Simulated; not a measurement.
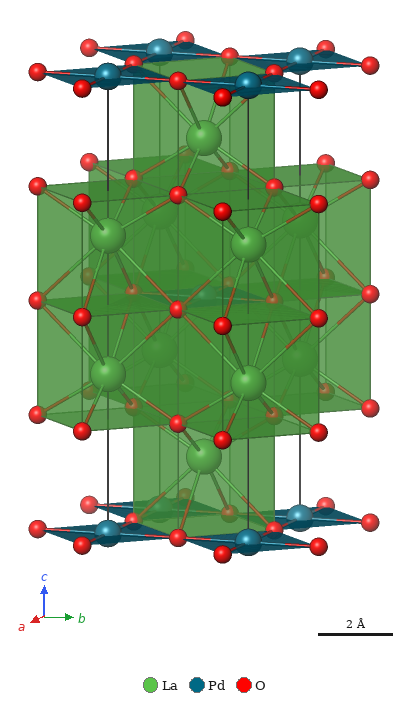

The structure as given in the input (polyhedral view of the cell 2 times as large as that of the calculation, set on its symmetry axes, seen slightly off an axis; polyhedra are completed across the faces of the cell).

Run report: La$_{2}$PdO$_{4}$, geometry relaxation (part 1 of 2)

The run: geometry relaxation of La$_{2}$PdO$_{4}$ (I4/mmm, 7 atoms in the cell). Method and program: DFT PBE, scalar-relativistic, plane waves, PAW, no spin polarisation.

The structure derives from an entry of the Crystallography Open Database.

Log:
```
basis.fft_grid_basis auto: the FFT boxes are laid along the combinations [[1, 0, 1], [0, 1, 1], [0, 0, 1]] of the cell's own vectors, 4.085, 4.085 and 6.962 Å long. The dense box has 30×30×48 points. Along the cell's own vectors, as sized, it would have 48×48×48, 2.56 times as many. Of the 16 symmetry operations that the crystal satisfies within crystal.symmetry.tolerance (time reversal apart; of a slab, those that keep its plane) the dense box along the cell's own vectors carries 16, and the one as laid loses 12 of those. basis.fft_grid_basis: typed keeps the cell's own vectors: state it where this run's energies or levels are differenced outside the engine with another run's, or held beside a run that keeps those vectors.
Engine: dft, aarch64-unknown-linux-gnu
Pseudopotentials: kind: paw
Pseudopotential: La, paw, valence charge 11, recommended cutoff 420 eV (normal), La.paw
Pseudopotential: Pd, paw, valence charge 18, recommended cutoff 420 eV (normal), Pd.paw
Pseudopotential: O, paw, valence charge 6, recommended cutoff 420 eV (normal), O.paw
Functional definition: PBE
  parameter kappa = 0.804
  parameter beta = 0.06672455060314922
  exchange = pbe_x(kappa = kappa, mu = beta*pi^2/3)
  correlation = pbe_c(beta = beta)
Crystal: 7 atoms, lattice volume = 105.681 Å³
Basis set: ecut = 420 eV, 2073 PW (Γ), FFT grids on a1+a3, a2+a3, a3, exchange–correlation on 60×60×96 points (8 copies of the dense FFT grid, shifted against one another)
Bands: 39, of which v1, the nominal top of the filled ones, is band 32 counted from 1 (31 counted from 0)
Symmetry: 16 space group operations
Space group: I4/mmm (ITA 139), of the structure as read, at distance tolerance 4.7e-5 Å
k-points: 102 of 1000
Non-local potential: La, projectors of the file, l = 0: 3, l = 1: 2, l = 2: 2, l = 3: 3
Non-local potential: Pd, projectors of the file, l = 0: 2, l = 1: 2, l = 2: 2, l = 3: 1
Non-local potential: O, projectors of the file, l = 0: 2, l = 1: 2, l = 2: 1
PAW form: soft (Blöchl's): semilocal exchange-correlation on the pseudo side does not see the compensation charge
PAW one-centre angular grid: La, 590 points (default); XC on 64 Gauss nodes
PAW one-centre angular grid: Pd, 590 points (default); XC on 64 Gauss nodes
PAW one-centre angular grid: O, 110 points (default); XC on 64 Gauss nodes
Initial density: superposition of atomic densities (neutral atoms: chi_scale 0, normalization atom), corrected by the library's trained network
Initial wavefunctions: pseudopotential atomic-orbital guess
Functional: x = pbe(κ = 0.804, μ = 0.2195149727645171), c = pbe(β = 0.06672455060314922)
SCF iter   1: F=—  HF=-21750.821874 eV  |F-HF|=—  |Δ(HF+E_count)|=         —  Δρ=2.65e-3  dr2=3.60e-3  ethr=1.77e-3  ⟨swp⟩=7.2  Hψ=16939  notcnv=0  defer=31
preconditioner: auto → Kerker (q_TF=auto, 2.510 Å⁻¹)  [metal: Δε(μ)=0.003 eV  Ē_g=11.239 eV  σ=0.050 eV  W_gap=0.04  n_scr=32 (ndim 8)  ℏωp=26.0 eV  f_vac=0.006  D(μ)=4.92/eV (n_scr^D=32)]
SCF iter   2: F=—  HF=-21750.822877 eV  |F-HF|=—  |Δ(HF+E_count)|=   1.00e-3  Δρ=1.55e-3  dr2=2.48e-3  ethr=5.63e-6  ⟨swp⟩=2.6  Hψ=8402  notcnv=0  defer=116
SCF iter   3: F=—  HF=-21750.822999 eV  |F-HF|=—  |Δ(HF+E_count)|=   1.22e-4  Δρ=6.84e-4  dr2=4.17e-4  ethr=3.87e-6  ⟨swp⟩=2.2  Hψ=6077  notcnv=0  defer=118
SCF iter   4: F=—  HF=-21750.822914 eV  |F-HF|=—  |Δ(HF+E_count)|=   8.55e-5  Δρ=1.94e-4  dr2=1.93e-4  ethr=6.51e-7  ⟨swp⟩=2.0  Hψ=6694  notcnv=0  defer=118
SCF iter   5: F=—  HF=-21750.822878 eV  |F-HF|=—  |Δ(HF+E_count)|=   3.57e-5  Δρ=1.18e-4  dr2=8.59e-5  ethr=3.01e-7  ⟨swp⟩=1.0  Hψ=3731  notcnv=0  defer=118
SCF iter   6: F=—  HF=-21750.822903 eV  |F-HF|=—  |Δ(HF+E_count)|=   2.50e-5  Δρ=9.81e-5  dr2=1.76e-5  ethr=1.34e-7  ⟨swp⟩=2.3  Hψ=5377  notcnv=0  defer=123
SCF iter   7: F=—  HF=-21750.822899 eV  |F-HF|=—  |Δ(HF+E_count)|=   3.75e-6  Δρ=4.86e-5  dr2=3.76e-6  ethr=2.76e-8  ⟨swp⟩=2.0  Hψ=5633  notcnv=0  defer=128
SCF iter   8: F=—  HF=-21750.822899 eV  |F-HF|=—  |Δ(HF+E_count)|=   5.36e-7  Δρ=1.03e-5  dr2=1.38e-7  ethr=5.88e-9  ⟨swp⟩=2.0  Hψ=5944  notcnv=0  defer=128
SCF iter   9: F=-21750.822899 eV  HF=-21750.822899 eV  |F-HF|=1.00e-8  |Δ(HF+E_count)|=   3.68e-8  Δρ=4.14e-6  dr2=2.83e-8  ethr=1.56e-10  ⟨swp⟩=14.2  Hψ=19608  notcnv=0
SCF 1 converged in 9 iterations: F = -21750.822899 eV  dr2 = 2.83e-8
  greatest PAW one-centre occupation: 0.999 electrons in one spin orbital (limit 2), on the Pd atom at site 2 (counted from 0), in its partial waves of l = 0
relax step   1: F+E_penalty+E_count = -21750.82289872 eV  Δ(F+E_penalty+E_count) = +0.000e0 eV  max|allowed force component| = 2.653e-2 eV/Å  Δτ_max = 0.0000 Å  P = +0.204 GPa  Ω = 105.681 Å³  (9 SCF iters, dr2 threshold 1.00e-7 eV, accepted)
Crystal: 7 atoms, lattice volume = 105.767 Å³
Initial density: handed on by an earlier stage of this run
Initial wavefunctions: those handed on with the density
iter 1 solved again at ethr=3.77e-7 eV; its pass at ethr=3.10e-3 eV (dr2=2.41e-4 eV) is discarded
SCF iter   1: F=—  HF=-21750.822595 eV  |F-HF|=—  |Δ(HF+E_count)|=         —  Δρ=4.74e-4  dr2=2.40e-4  ethr=3.77e-7  ⟨swp⟩=2.0  Hψ=22196  notcnv=0
preconditioner: auto → Kerker (q_TF=auto, 2.509 Å⁻¹)  [metal: Δε(μ)=0.003 eV  Ē_g=11.248 eV  σ=0.050 eV  W_gap=0.03  n_scr=32 (ndim 8)  ℏωp=26.0 eV  f_vac=0.006  D(μ)=4.91/eV (n_scr^D=32)]
SCF iter   2: F=—  HF=-21750.822562 eV  |F-HF|=—  |Δ(HF+E_count)|=   3.24e-5  Δρ=1.84e-4  dr2=4.93e-5  ethr=3.75e-7  ⟨swp⟩=2.0  Hψ=5088  notcnv=0
SCF iter   3: F=—  HF=-21750.822603 eV  |F-HF|=—  |Δ(HF+E_count)|=   4.04e-5  Δρ=8.67e-5  dr2=2.00e-5  ethr=7.70e-8  ⟨swp⟩=1.6  Hψ=5532  notcnv=0
SCF iter   4: F=—  HF=-21750.822599 eV  |F-HF|=—  |Δ(HF+E_count)|=   3.73e-6  Δρ=2.94e-5  dr2=3.08e-6  ethr=3.13e-8  ⟨swp⟩=2.1  Hψ=6019  notcnv=0
SCF iter   5: F=—  HF=-21750.822598 eV  |F-HF|=—  |Δ(HF+E_count)|=   7.75e-7  Δρ=1.46e-5  dr2=5.32e-7  ethr=4.82e-9  ⟨swp⟩=2.2  Hψ=6328  notcnv=0
SCF iter   6: F=-21750.822598 eV  HF=-21750.822598 eV  |F-HF|=4.20e-8  |Δ(HF+E_count)|=   7.78e-8  Δρ=6.78e-6  dr2=8.71e-8  ethr=3.13e-10  ⟨swp⟩=8.4  Hψ=19407  notcnv=0
SCF 2 converged in 6 iterations: F = -21750.822598 eV  dr2 = 8.71e-8
relax step   2: F+E_penalty+E_count = -21750.82259793 eV  Δ(F+E_penalty+E_count) = +3.008e-4 eV  max|allowed force component| = 6.539e-2 eV/Å  Δτ_max = 0.0037 Å  P = -0.051 GPa  Ω = 105.767 Å³  energy of the carried Pulay correction = -2.525e-4 eV  (6 SCF iters, dr2 threshold 2.00e-7 eV, rejected (line search))
Crystal: 7 atoms, lattice volume = 105.769 Å³
iter 1 solved again at ethr=1.92e-7 eV; its pass at ethr=3.10e-3 eV (dr2=1.23e-4 eV) is discarded
SCF iter   1: F=—  HF=-21750.822745 eV  |F-HF|=—  |Δ(HF+E_count)|=         —  Δρ=3.51e-4  dr2=1.28e-4  ethr=1.92e-7  ⟨swp⟩=2.0  Hψ=22082  notcnv=0
preconditioner: auto → Kerker (q_TF=auto, 2.509 Å⁻¹)  [metal: Δε(μ)=0.002 eV  Ē_g=11.250 eV  σ=0.050 eV  W_gap=0.03  n_scr=32 (ndim 8)  ℏωp=26.0 eV  f_vac=0.005  D(μ)=4.91/eV (n_scr^D=32)]
SCF iter   2: F=—  HF=-21750.822728 eV  |F-HF|=—  |Δ(HF+E_count)|=   1.62e-5  Δρ=1.46e-4  dr2=2.74e-5  ethr=1.92e-7  ⟨swp⟩=2.0  Hψ=5053  notcnv=0
SCF iter   3: F=—  HF=-21750.822768 eV  |F-HF|=—  |Δ(HF+E_count)|=   3.95e-5  Δρ=6.80e-5  dr2=9.59e-6  ethr=4.28e-8  ⟨swp⟩=2.4  Hψ=5862  notcnv=0
SCF iter   4: F=—  HF=-21750.822767 eV  |F-HF|=—  |Δ(HF+E_count)|=   1.04e-6  Δρ=2.03e-5  dr2=8.90e-7  ethr=1.50e-8  ⟨swp⟩=2.0  Hψ=6075  notcnv=0
SCF iter   5: F=—  HF=-21750.822766 eV  |F-HF|=—  |Δ(HF+E_count)|=   4.17e-7  Δρ=1.03e-5  dr2=2.28e-7  ethr=1.39e-9  ⟨swp⟩=2.2  Hψ=6314  notcnv=0
SCF iter   6: F=—  HF=-21750.822766 eV  |F-HF|=—  |Δ(HF+E_count)|=   3.20e-8  Δρ=3.95e-6  dr2=5.52e-8  ethr=3.56e-10  ⟨swp⟩=2.5  Hψ=6857  notcnv=0
SCF iter   7: F=—  HF=-21750.822766 eV  |F-HF|=—  |Δ(HF+E_count)|=   3.39e-9  Δρ=1.88e-6  dr2=5.97e-9  ethr=8.63e-11  ⟨swp⟩=2.0  Hψ=6119  notcnv=0
SCF iter   8: F=—  HF=-21750.822766 eV  |F-HF|=—  |Δ(HF+E_count)|=  3.89e-10  Δρ=8.88e-7  dr2=1.34e-9  ethr=9.33e-12  ⟨swp⟩=2.1  Hψ=6733  notcnv=0
SCF iter   9: F=—  HF=-21750.822766 eV  |F-HF|=—  |Δ(HF+E_count)|=  7.28e-12  Δρ=3.06e-7  dr2=9.99e-11  ethr=2.10e-12  ⟨swp⟩=2.0  Hψ=5695  notcnv=0
SCF iter  10: F=-21750.822766 eV  HF=-21750.822766 eV  |F-HF|=1.09e-11  |Δ(HF+E_count)|=  1.82e-11  Δρ=9.91e-8  dr2=1.59e-11  ethr=1.00e-12  ⟨swp⟩=6.1  Hψ=15734  notcnv=0
SCF 3 converged in 10 iterations: F = -21750.822766 eV  dr2 = 1.59e-11
relax step   3: F+E_penalty+E_count = -21750.82276633 eV  Δ(F+E_penalty+E_count) = +1.324e-4 eV  max|allowed force component| = 8.159e-3 eV/Å  Δτ_max = 0.0005 Å  P = +0.055 GPa  Ω = 105.769 Å³  energy of the carried Pulay correction = -2.588e-4 eV  (10 SCF iters, accepted)
Crystal: 7 atoms, lattice volume = 105.780 Å³
iter 1 solved again at ethr=1.02e-8 eV; its pass at ethr=3.10e-3 eV (dr2=6.51e-6 eV) is discarded
SCF iter   1: F=—  HF=-21750.822707 eV  |F-HF|=—  |Δ(HF+E_count)|=         —  Δρ=8.78e-5  dr2=4.66e-6  ethr=1.02e-8  ⟨swp⟩=2.8  Hψ=22345  notcnv=0
preconditioner: auto → Kerker (q_TF=auto, 2.509 Å⁻¹)  [metal: Δε(μ)=0.002 eV  Ē_g=11.247 eV  σ=0.050 eV  W_gap=0.03  n_scr=32 (ndim 8)  ℏωp=26.0 eV  f_vac=0.005  D(μ)=4.91/eV (n_scr^D=32)]
SCF iter   2: F=—  HF=-21750.822752 eV  |F-HF|=—  |Δ(HF+E_count)|=   4.49e-5  Δρ=3.77e-5  dr2=6.96e-7  ethr=7.28e-9  ⟨swp⟩=2.0  Hψ=5834  notcnv=0
SCF iter   3: F=—  HF=-21750.822752 eV  |F-HF|=—  |Δ(HF+E_count)|=   2.58e-8  Δρ=1.36e-5  dr2=1.27e-7  ethr=1.09e-9  ⟨swp⟩=2.4  Hψ=6749  notcnv=0
SCF iter   4: F=—  HF=-21750.822752 eV  |F-HF|=—  |Δ(HF+E_count)|=   2.82e-8  Δρ=3.87e-6  dr2=2.23e-8  ethr=1.98e-10  ⟨swp⟩=2.3  Hψ=6425  notcnv=0
iter 5 did not close the SCF: its close was put off for the readings that it lacked (scf_convergence_deferred on its scf_iter line)
SCF iter   5: F=-21750.822752 eV  HF=-21750.822752 eV  |F-HF|=1.16e-9  |Δ(HF+E_count)|=   4.02e-9  Δρ=1.78e-6  dr2=6.34e-9  ethr=3.48e-11  ⟨swp⟩=2.0  Hψ=5136  notcnv=0
SCF iter   6: F=-21750.822752 eV  HF=-21750.822752 eV  |F-HF|=1.08e-9  |Δ(HF+E_count)|=   1.22e-9  Δρ=6.67e-7  dr2=1.61e-9  ethr=9.91e-12  ⟨swp⟩=2.8  Hψ=13641  notcnv=0
SCF 4 converged in 6 iterations: F = -21750.822752 eV  dr2 = 1.61e-9
relax step   4: F+E_penalty+E_count = -21750.82275207 eV  Δ(F+E_penalty+E_count) = +1.426e-5 eV  max|allowed force component| = 6.277e-4 eV/Å  Δτ_max = 0.0002 Å  P = +0.010 GPa  Ω = 105.780 Å³  energy of the carried Pulay correction = -2.910e-4 eV  (6 SCF iters, dr2 threshold 2.05e-8 eV, accepted)
Initial wavefunctions: pseudopotential atomic-orbital guess (no wavefunctions were taken with the density)
iter 1 solved again at ethr=7.42e-7 eV; its pass at ethr=3.10e-3 eV (dr2=4.75e-4 eV) is discarded
SCF iter   1: F=—  HF=-21750.822975 eV  |F-HF|=—  |Δ(HF+E_count)|=         —  Δρ=3.31e-5  dr2=3.45e-8  ethr=7.42e-7  ⟨swp⟩=3.2  Hψ=27643  notcnv=0  defer=3
eigensolver tolerance schedule: the retry pair's looser diagonalisation over-reported the residual by 13748.18 of it (diagonalisation noise at an unbounded share of the residual, at the tolerance the schedule requests for it); recorded, not acted on — ethr = c·dr2/N_el stays at c = 1.0e-1
preconditioner: auto → Kerker (q_TF=auto, 2.509 Å⁻¹)  [metal: Δε(μ)=0.002 eV  Ē_g=11.248 eV  σ=0.050 eV  W_gap=0.03  n_scr=32 (ndim 8)  ℏωp=26.0 eV  f_vac=0.005  D(μ)=4.91/eV (n_scr^D=32)]
SCF iter   2: F=—  HF=-21750.823026 eV  |F-HF|=—  |Δ(HF+E_count)|=   5.13e-5  Δρ=1.68e-5  dr2=1.00e-8  ethr=5.39e-11  ⟨swp⟩=3.2  Hψ=9169  notcnv=0
SCF iter   3: F=—  HF=-21750.823029 eV  |F-HF|=—  |Δ(HF+E_count)|=   3.09e-6  Δρ=1.80e-6  dr2=9.49e-10  ethr=1.56e-11  ⟨swp⟩=2.0  Hψ=5741  notcnv=0
SCF iter   4: F=—  HF=-21750.823029 eV  |F-HF|=—  |Δ(HF+E_count)|=   2.50e-8  Δρ=2.83e-7  dr2=2.81e-10  ethr=1.48e-12  ⟨swp⟩=2.0  Hψ=6356  notcnv=0
SCF iter   5: F=—  HF=-21750.823029 eV  |F-HF|=—  |Δ(HF+E_count)|=  2.91e-11  Δρ=1.97e-7  dr2=1.39e-10  ethr=1.00e-12  ⟨swp⟩=1.0  Hψ=3978  notcnv=0
SCF iter   6: F=-21750.823029 eV  HF=-21750.823029 eV  |F-HF|=3.27e-11  |Δ(HF+E_count)|=  2.18e-11  Δρ=1.38e-7  dr2=3.74e-11  ethr=1.00e-12  ⟨swp⟩=9.5  Hψ=17255  notcnv=0
SCF 5 converged in 6 iterations: F = -21750.823029 eV  dr2 = 3.74e-11
relax step   5: F+E_penalty+E_count = -21750.82302898 eV  Δ(F+E_penalty+E_count) = -2.769e-4 eV  max|allowed force component| = 6.710e-4 eV/Å  Δτ_max = 0.0000 Å  P = +0.014 GPa  Ω = 105.780 Å³  stress off target by 4.12e-2 GPa  SCF on the basis re-selected at this cell (its energy is not comparable with the rows above)  (6 SCF iters)
```

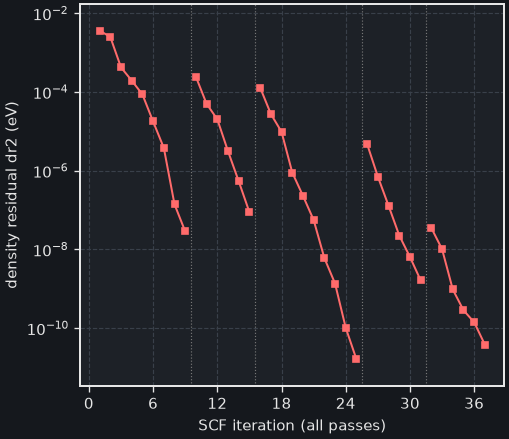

Convergence of the self-consistent field: density residual dr2 against the SCF iteration. The dotted lines part the SCF passes of the relaxation: geometry steps, rejected trials and re-solves on a re-selected basis. The 5 passes take 6 to 10 iterations each, 37 in all.

Cost: the PBE cell relaxation behind this (7 atoms in its input) took 23 s of wall time on 8 threads of Arm Neoverse V1, with a peak memory of 0.79 GiB. The command was `dft run input.yaml --threads 8 --pin off --max-ram 14336MiB --backend cpu --events-out ev --progress --plain --runs-dir out`. The host was shared, so the time is rough. The program was a development build.
